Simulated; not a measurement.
**SnO (slab): density, localisation and related maps**

Input file:

```
crystal:
  lattice:
    - [3.8206509696, 5.3778e-06, 0.0]
    - [-5.2408e-06, 3.8206509696, 0.0]
    - [0.0, 0.0, 42.05601803]
  atoms:
    - { symbol: Sn, position: [0.9998505585, 0.9998505585, 0.4045557641] }
    - { symbol: O, position: [0.9998515594, 0.4998511063, 0.4326611782] }
    - { symbol: O, position: [0.4998511063, 0.9998515594, 0.4326611782] }
    - { symbol: Sn, position: [0.4998494575, 0.4998494575, 0.4607666137] }
    - { symbol: Sn, position: [0.4998505585, 0.9998505585, 0.5392333863] }
    - { symbol: O, position: [0.4998515594, 0.4998511063, 0.5673388004] }
    - { symbol: O, position: [0.9998511063, 0.9998515594, 0.5673388004] }
    - { symbol: Sn, position: [0.9998494575, 0.4998494575, 0.5954442359] }
  periodic: [true, true, false]
basis:
  ecutwfc: 420
kpoints:
  mp_grid: { grid: [6, 6, 1] }
  band_path:
    path:
      - [0, 0, 0]
      - [0.5, 0, 0]
      - [0.5, 0.5, 0]
      - [0, 0.5, 0]
      - [0, 0, 0]
      - [0.5, 0.5, 0]
    npoints: 8
hamiltonian:
  xc: pbe
  dispersion: d3bj
scf:
  occupations: { method: gaussian, width: 0.02 }
output:
  forces: true
  stress: true
  eigenvalues: true
  write_density: true
  write_potential: true
  elf: true
  volumetric_format: npy
relax:
  adjacent_minimum: "off"
  f_tol: 0.01
  max_steps: 50
  constraints: [{ sites: [0, 4], fix: xy }]
```

Command:

```sh
dft run input.yaml --threads 2 --pin off --max-ram 5120MiB --backend cpu --events-out ev --progress --plain --runs-dir out
```

The fields are those of the run's last geometry, not of the input's.

These are results of DFT PBE+D3(BJ), scalar-relativistic, plane waves, PAW, not measurements.

Core electrons are frozen (PAW), and the valence fields are smoothed inside the atomic spheres.

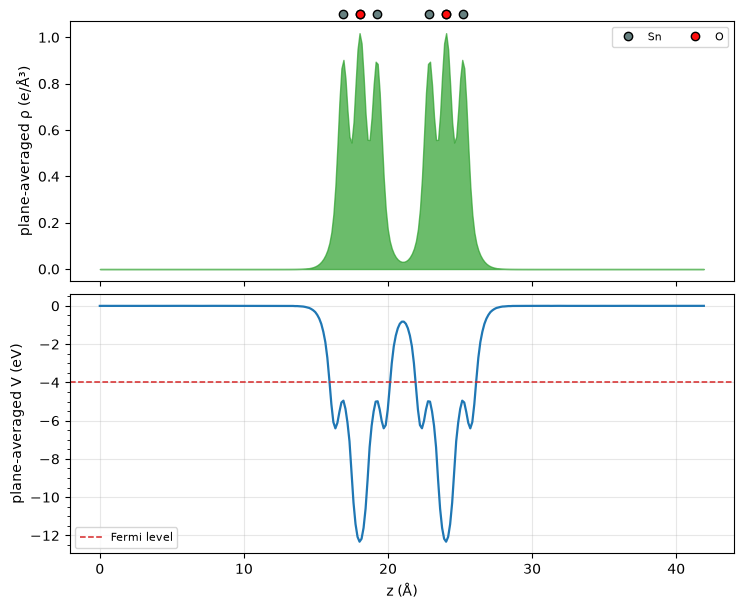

Figure 1. Plane average of the electrostatic potential (local pseudopotential plus Hartree) felt by an electron and of the valence charge density (pseudo) across the slab. Circles mark the heights of the atoms.

### How far above the Fermi level of the calculation is the vacuum level?

4.0 eV. The slab has a gap, so where the Fermi level lies in it, or at its edge, is a convention, and this isn't a work function in the metallic sense.

### How thick is the slab, and how wide the vacuum?

The outermost nuclei are 8.3 Å apart, in 6 atomic planes; the rest of the cell's height, 33.7 Å, is vacuum.

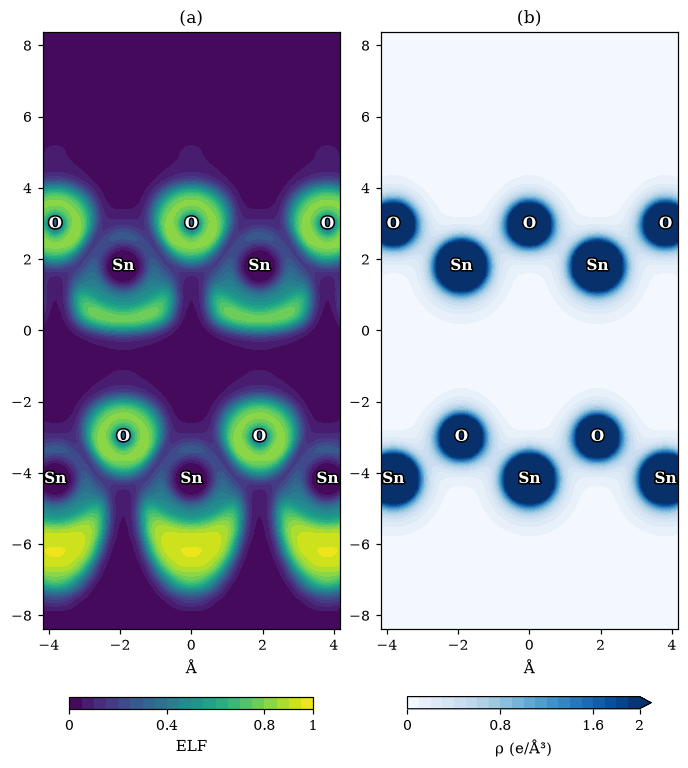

Figure 2. (a) ELF; (b) valence charge density (pseudo) on the (010) plane of the calculation cell, a cut from vacuum to vacuum.

### Read the bonding off the picture.

The section cuts through Sn and O sites. Sn–O (2.24 Å): ρ is about 0.45 e/Å³ halfway; the ELF peaks at about 0.85 in the valence shell of O, 0.6 Å from its nucleus, and is about 0.20 at the midpoint: no localised pair shows between them. The density dies away to nearly zero in the vacuum.

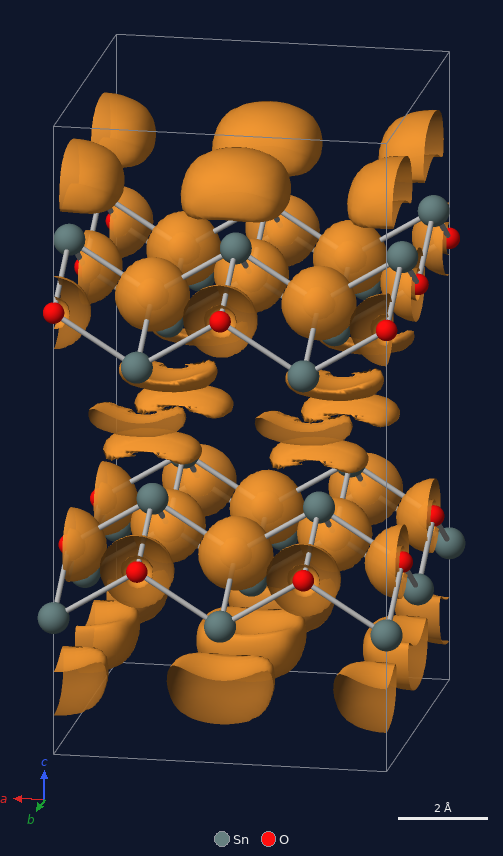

Figure 3. Isosurface of the ELF at 0.7 (orange), seen at an oblique angle. Only the valence region is drawn (cores and ρ < 0.01 e/Å³ removed). Sticks mark near contacts.

### Where are the electrons localised?

The ELF exceeds this value in four lobes on Sn, pointing away from the bonds (lone pairs) and four regions wrapped around O (the valence shell of each), counted in one cell of 8 atoms. Counts are for one cell; the picture repeats the cell along the surface.

The PBE+D3(BJ) relaxation behind this (8 atoms in its input) took 3.6 min of wall time on 2 threads of AMD EPYC 7R43 (Zen 3), with a peak memory of 1.3 GiB. The host was shared with other jobs. The program was a development build.
